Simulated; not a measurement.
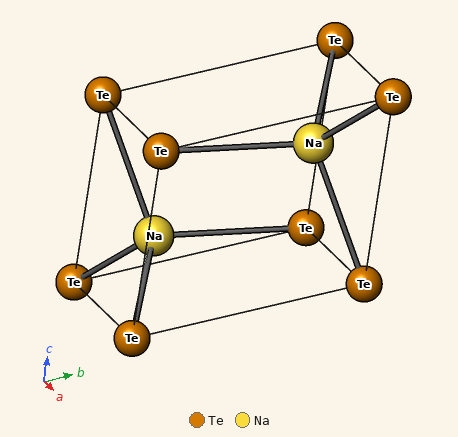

A ball-and-stick rendering, viewed slightly off an axis. The frame is the simulation cell; atoms at its boundary are shown with their periodic copies.

```xyz
3
Lattice="0.0000 3.6952 3.6952 3.6952 0.0000 3.6952 3.6952 3.6952 0.0000" Properties=species:S:1:pos:R:3 pbc="T T T"
Te    0.0000    0.0000    0.0000
Na    1.8476    1.8476    1.8476
Na    5.5427    5.5427    5.5427
```

Method used: unnamed code, DFT, PAW plane waves, PBE. It ran with a kinetic-energy cutoff of 420 eV, 6×6×6 k-mesh, Fermi-Dirac smearing of 0.1 eV, no spin polarisation.

What net charge does each kind of atom have (Bader)?

Answer. Na +0.80 e; Te -1.61 e.

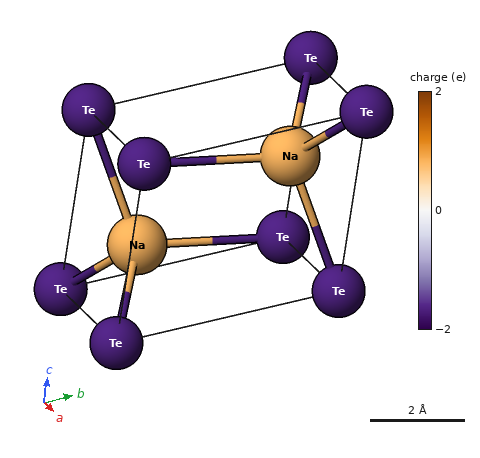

The atoms coloured by those charges.

Where the cell comes from: a structure as deposited in the Crystallography Open Database, scaled to 103.8 % of the listed volume. No relaxation was applied. It was the input of a calculation with the program.

The run behind this (3 atoms in its input) took 15 s (wall time) on one thread (processor not recorded). Launch command: `dft run input.yaml --threads 1 --pin off --max-ram 2560MiB --backend cpu --events-out ev --progress --plain --runs-dir out`. The program was a development build.
